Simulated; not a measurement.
System: BaIn2.

The calculation's input:

```
crystal:
  lattice:
    - [-2.6644430687, 4.3147111276, 4.4383630305]
    - [2.6644430687, -4.3147111276, 4.4383630305]
    - [2.6644430687, 4.3147111276, -4.4383630305]
  atoms:
    - { symbol: Ba, position: [0.7037487795, 0.4537487795, 0.25] }
    - { symbol: Ba, position: [0.2962512205, 0.5462512205, 0.75] }
    - { symbol: In, position: [0.7281421788, 0.161155446, 0.5669867328] }
    - { symbol: In, position: [0.2718578212, 0.838844554, 0.4330132672] }
    - { symbol: In, position: [0.0941687132, 0.161155446, 0.9330132672] }
    - { symbol: In, position: [0.9058312868, 0.838844554, 0.0669867328] }
basis:
  ecutwfc: 420
kpoints:
  mp_grid: { grid: [10, 10, 10] }
hamiltonian:
  xc: pbe
scf:
  occupations: { method: gaussian, width: 0.15 }
output:
  forces: true
  stress: true
  eigenvalues: true
  write_density: true
  write_potential: true
  elf: true
  volumetric_format: npy
```

Run with:

```sh
dft run input.yaml --threads 1 --pin off --max-ram 2560MiB --backend cpu --events-out ev --progress --plain --runs-dir out
```

Below, planes, directions and counts refer to the conventional cell (a = 5.33 Å, b = 8.63 Å, c = 8.88 Å, α = 90.00°, β = 90.00°, γ = 90.00°).

Space group Imma; a structure from a database of computed crystals, not necessarily the ambient phase; changed on purpose from its base cell (strain +0.0200 x Voigt [0, 0, 1, 0, 0, 0], atoms carried along).

Theory: DFT PBE, scalar-relativistic, plane waves, PAW.

Q: What can the converged valence pseudo-density and electron localisation function tell about the bonding?

A: Ba–In (3.77 Å): ρ at the midpoint is about 0.08 e/Å³; the ELF is about 0.15 at the midpoint; no shared electron pair shows on this line.

Q: Does the calculation give a band gap?

A: It has no gap at the Fermi level at this level of theory.

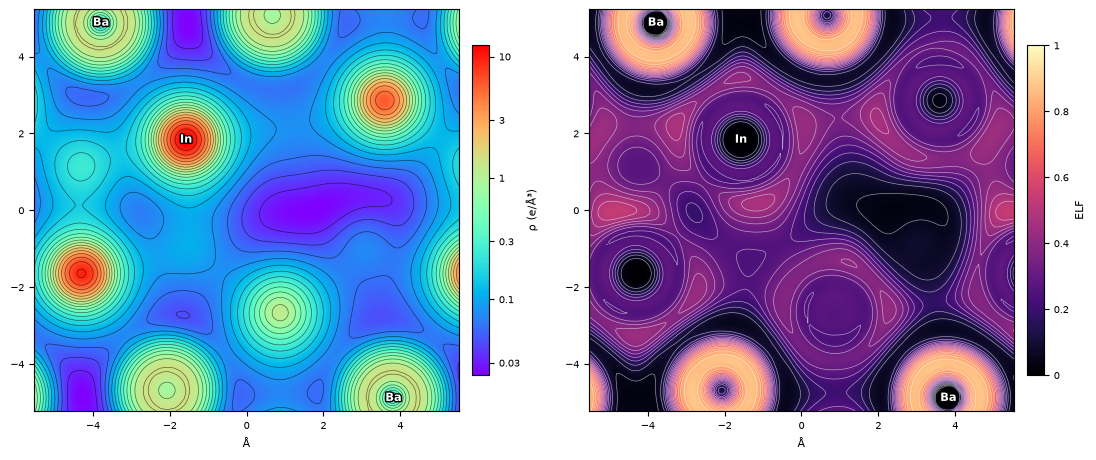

Computed valence pseudo-density and electron localisation function on the (111) plane of the conventional cell, in this order. Atoms just off the plane (Ba, 0.4 Å away and In, 0.3 Å away) can leave unmarked features too.

In a PAW calculation such maps are meaningful between the atoms, not at the nuclei.

Timing: the PBE single point behind this (6 atoms in its input) took 2 min of wall time on one thread of Arm Neoverse V1, with a peak memory of 1.1 GiB. The host was shared with other jobs. The program was a development build.
